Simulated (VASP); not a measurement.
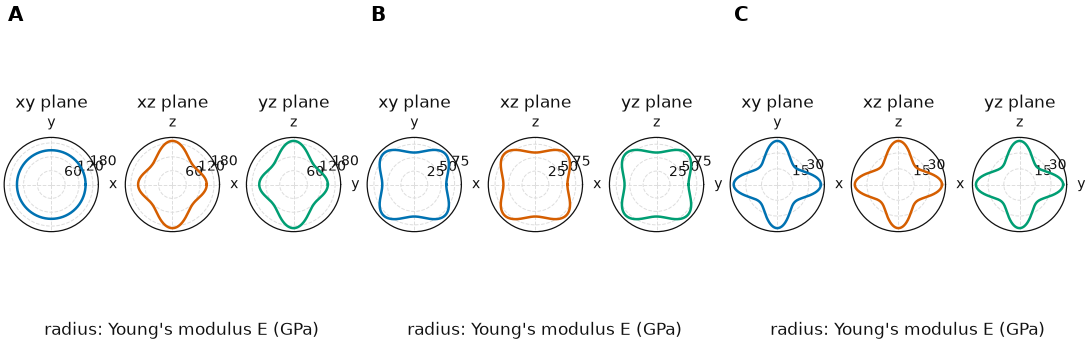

Each panel shows the Young's modulus as a function of direction in the xy, xz and yz planes for one of these solids: GaP, P6_3mc (No. 186), 19.6 Å³/atom; GaSb, F-43m (No. 216), 27.8 Å³/atom; NaI, Fm-3m (No. 225), 30.7 Å³/atom.

Computed with VASP 6.6.1: plane-wave DFT, no spin polarisation; elastic constants in Voigt order on the axes of the given cell. Level: LDA.

**Which panel belongs to which solid?**

A is GaP (E along x, y, z: 149, 149, 189 GPa); B is GaSb (E along x, y, z: 59.5, 59.5, 59.5 GPa); C is NaI (E along x, y, z: 41.6, 41.6, 41.6 GPa).

Run times: 3 timed runs behind this (LDA elastic-constant; inputs of 2 to 4 atoms) took 2 to 16 min of wall time each, on one MPI rank of various AMD EPYC and Intel Xeon processors. The hosts were shared with other jobs.
